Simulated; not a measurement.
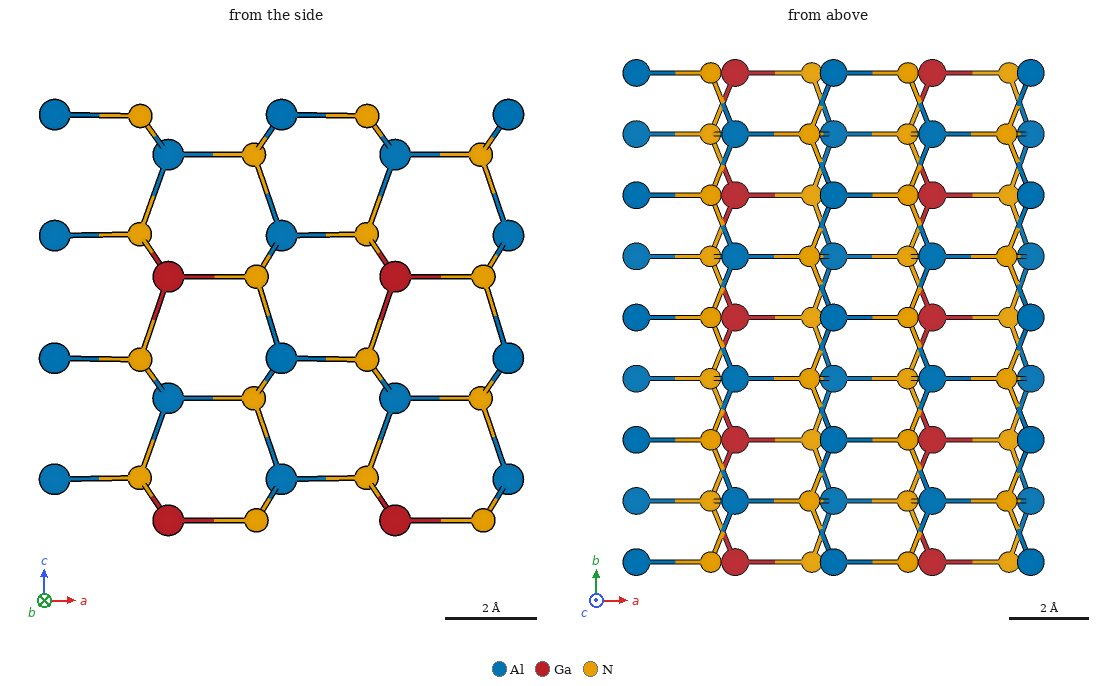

A ball-and-stick picture of a periodic slab, seen from the side and from above. The surface normal points up in side views; the vacuum is left out. 2×4 cells are drawn in the plane, with atoms at the edges repeated.

The cell holds 6 Al, 2 Ga, 8 N.

### Name the terminations.

The top face ends in Al and N, the bottom face in Ga and N. The faces differ, so the slab can carry a dipole.

### What height do the atoms span?

About 9 Å from the lowest to the highest atom.

### Count the planes and say what each contains, starting at the top.

Eight planes: AlN / AlN / AlN / GaN / AlN / AlN / AlN / GaN.

It goes back to a structure listed in the Materials Project. The crystal was then opened or pressed together across a cut. It went into a calculation with the program.

At this level of theory the run's own cell isn't at rest (forces up to 3.1 eV/Å), so its distances can differ from those at equilibrium, the more so the softer the solid.

Time and hardware: the r2SCAN single point behind this (16 atoms in its input) took 57 s (wall time) on 2 threads of Arm Neoverse V1, with a peak memory of 1 GiB. The host was shared, so the time is rough. The program was a development build.
